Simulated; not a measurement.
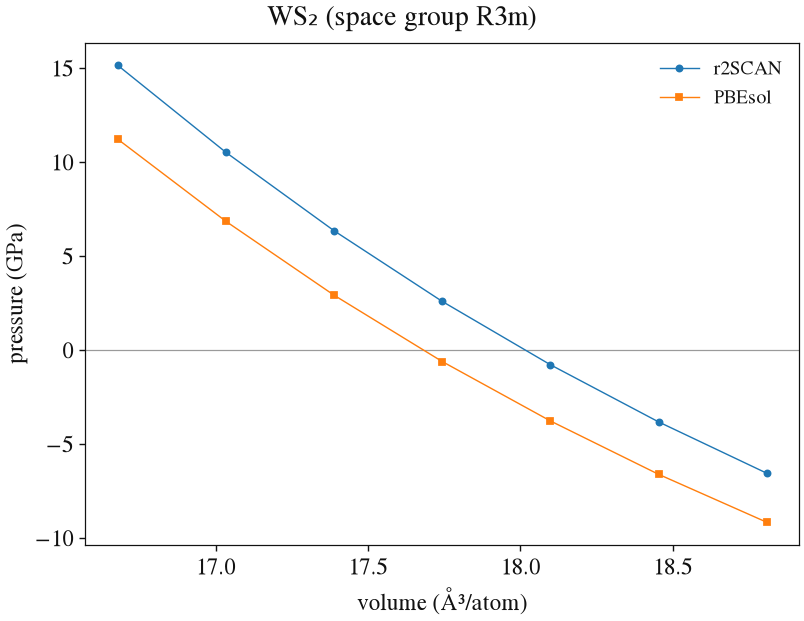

The plot gives the computed pressure against volume, with one curve for each functional, for WS₂ (space group R3m).

How it was computed, with an electronic-structure code: plane-wave DFT, no spin polarisation; energies at scaled volumes of the given cell, shape and fractions fixed, counted from the fit's minimum, third-order Birch-Murnaghan fit. All runs: no spin polarisation.

k mesh 10×10×10; occupations Fermi–Dirac; smearing width 0.05 eV; potentials built-in PAW.

Settings that differ: r2SCAN: density cutoff 2000 eV, wave cutoff 500 eV; PBEsol: density cutoff 1680 eV, wave cutoff 420 eV.

### Order the curves by fitted equilibrium volume, smallest first.

PBEsol 17.678, r2SCAN 18.011 Å³/atom.

### Order the curves by fitted bulk modulus, smallest first.

r2SCAN 166.8, PBEsol 169.6 GPa.

### For r2SCAN: read off the course of the pressure.

It falls from 15.13 GPa at volume 16.68 Å³/atom to −6.57 GPa at 18.81 Å³/atom, and changes sign near 18.01 Å³/atom.

### For PBEsol: what does the pressure do across the range?

It falls from 11.20 GPa at volume 16.68 Å³/atom to −9.18 GPa at 18.81 Å³/atom, and changes sign near 17.68 Å³/atom.

Note: the atomic fractions, and in a volume scan the shape, are frozen while scaling, which makes layered, chain and framework solids too stiff.

Wall-clock times with 3 atoms in the input: PBEsol single point (7 runs), 6.5 to 9.8 s each on one thread; r2SCAN single point (7 runs), 11 to 18 s each on 2 threads; PBEsol equation of state, 54 s on one thread; r2SCAN equation of state, 92 s on 2 threads. They ran on Arm Neoverse V2 or Intel Xeon at 2.3 GHz. Each time covers all that its run computed. The hosts were shared with other jobs. The program was a development build.
